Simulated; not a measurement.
Input

```
crystal:
  lattice:
    - [0.014775678, 2.7928096829, 2.8347309945]
    - [2.8944783312, -0.0428025444, 2.8923092169]
    - [2.8520537211, 2.8079632952, -0.0003779343]
  atoms:
    - { symbol: Ga, position: [-0.0197259101, 0.0107136174, 0.0209079871] }
    - { symbol: As, position: [0.7697259101, 0.7392863826, 0.7290920129] }
basis:
  ecutwfc: 500
kpoints:
  mp_grid: { grid: [8, 8, 8] }
hamiltonian:
  xc: r2scan
scf:
  occupations: { method: gaussian, width: 0.05 }
output:
  forces: true
  stress: true
  eigenvalues: true
  write_density: true
  write_potential: true
  elf: true
  volumetric_format: npy
relax:
  adjacent_minimum: "off"
  f_tol: 0.01
  max_steps: 80
  cell: { stress_tol: 0.1 }
```

Command:

```sh
dft run input.yaml --threads 2 --pin off --max-ram 5120MiB --backend cpu --events-out ev --progress --plain --runs-dir out
```

Below, planes, directions and counts refer to the conventional cell (a = 5.66 Å, b = 5.67 Å, c = 5.67 Å, α = 90.00°, β = 90.00°, γ = 90.00°).

The fields are those of the run's last geometry, not of the input's.

Space group F-43m; changed on purpose from its base cell (all atoms moved at random, sigma 0.1 A a component, cell strained at random, sigma 0.01; relaxed back).

Method: DFT r2SCAN, scalar-relativistic, plane waves, PAW.

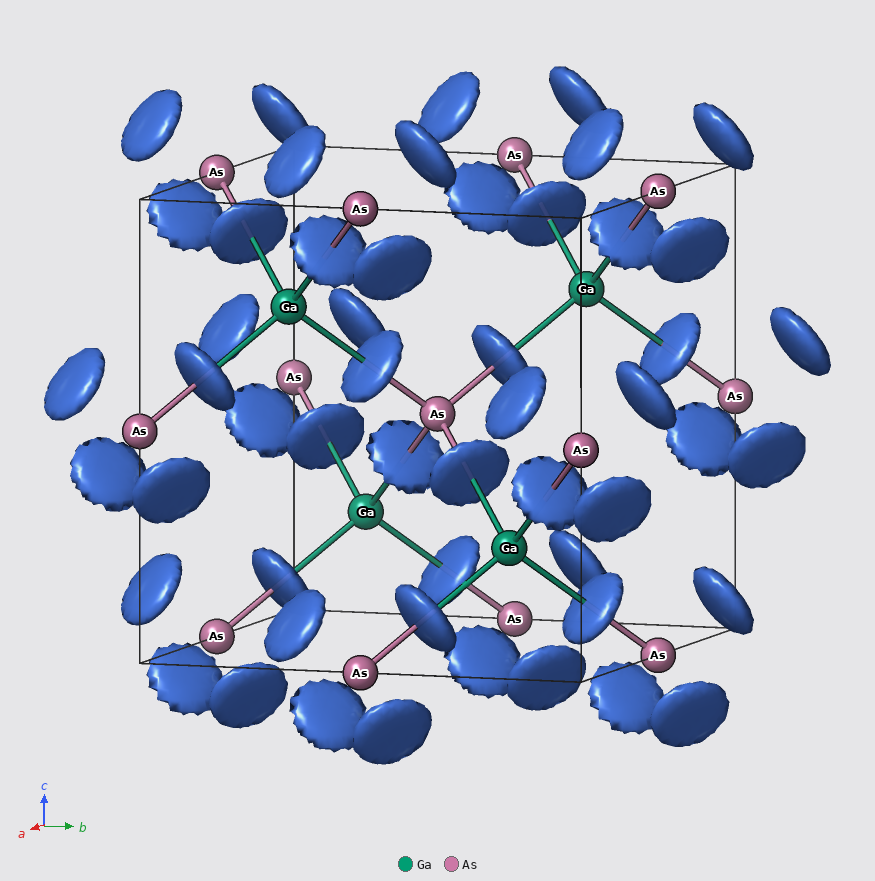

GaAs. Isosurface of the electron localisation function at 0.75 (blue), seen slightly off an axis. Core shells and regions of very low density are left out. Sticks mark near contacts.

Core electrons are frozen (PAW), and the valence fields are smoothed inside the atomic spheres.

### What do the ELF domains correspond to?

The ELF exceeds this value in 16 regions between bonded As–Ga atoms (shared pairs), counted in one cell of 8 atoms. Any copies at cell faces, edges or corners count once. Profiles from the grid: Ga–As (2.45 Å): the ELF peaks at about 0.80 between the atoms: a shared electron pair.

The r2SCAN cell relaxation behind this (2 atoms in its input) took 2.2 min of wall time on 2 threads of Arm Neoverse V2, with a peak memory of 0.71 GiB. The host was shared, so the time is rough. The program was a development build.
